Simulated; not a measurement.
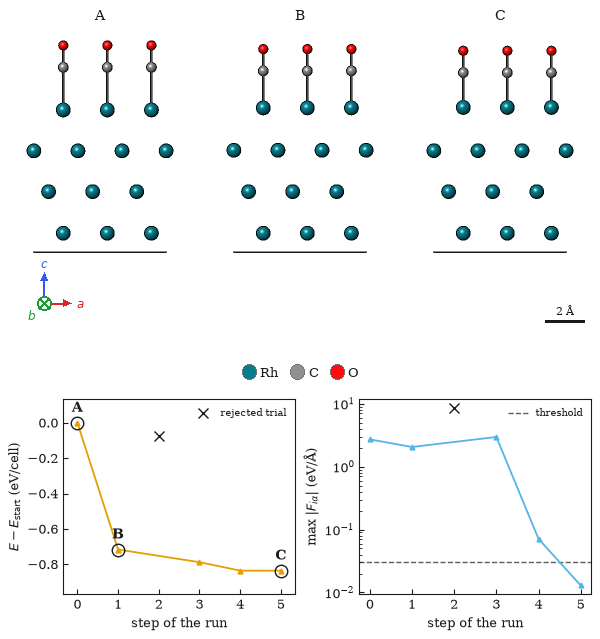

Frames of a constrained relaxation of a slab of composition Rh₄CO (cut from the Fm-3m phase), marked on the history of the run. The picture is a ball-and-stick view of the 3 × 2 repeat of the cell, outlined in the plane, without the vacuum, seen along the b axis.

Case: CO put at a top Rh site. The slab is the (1 1 1) face of Rh with CO on it. 2 atoms are held fixed.

All numbers below come from DFT PBEsol, scalar-relativistic, plane waves, PAW. Set-up: plane-wave cutoff 420 eV; k-point mesh 12 × 12 × 1; occupations gaussian; smearing width 0.1 eV; no spin polarisation; dipole correction; atoms relaxed in a fixed cell; force threshold 0.03 eV/Å; at most 70 steps.

Q: Describe the path.

A: The energy falls by 0.836 eV per cell of the calculation in 4 accepted moves (5 points after the start). Largest force component left free by the constraints: 2.7 eV/Å at the start, 0.013 eV/Å at the end. The line search rejected the trial step at point 2 of the run, counted from 0. The largest moves, 0.28 Å, are those of C and O atoms. By element the largest moves are O 0.28 Å, C 0.28 Å, Rh 0.13 Å. The cell stays as it was. Among the contacts that change: C–Rh 2.240 → 1.827 Å, Rh–Rh 2.645 → 2.744 Å, Rh–Rh 2.639 → 2.649 Å. From step 0 to 1: C and O atoms move most (0.19 Å), energy −0.716 eV per cell of the calculation. From step 1 to 5: the C atom moves most (0.09 Å), energy −0.119 eV per cell of the calculation.

Limits of the set-up: the periodic images lie only 2.7 Å apart, so the values are limited by the cell's size.

The PBEsol relaxation behind this (6 atoms in its input) needed 1.8 min of wall time on one thread of Arm Neoverse V2, with a peak memory of 0.42 GiB. The command was `dft run input.yaml --threads 1 --pin off --max-ram 2560MiB --backend cpu --events-out ev --progress --plain --runs-dir out`. The host was shared with other jobs. The program was a development build.
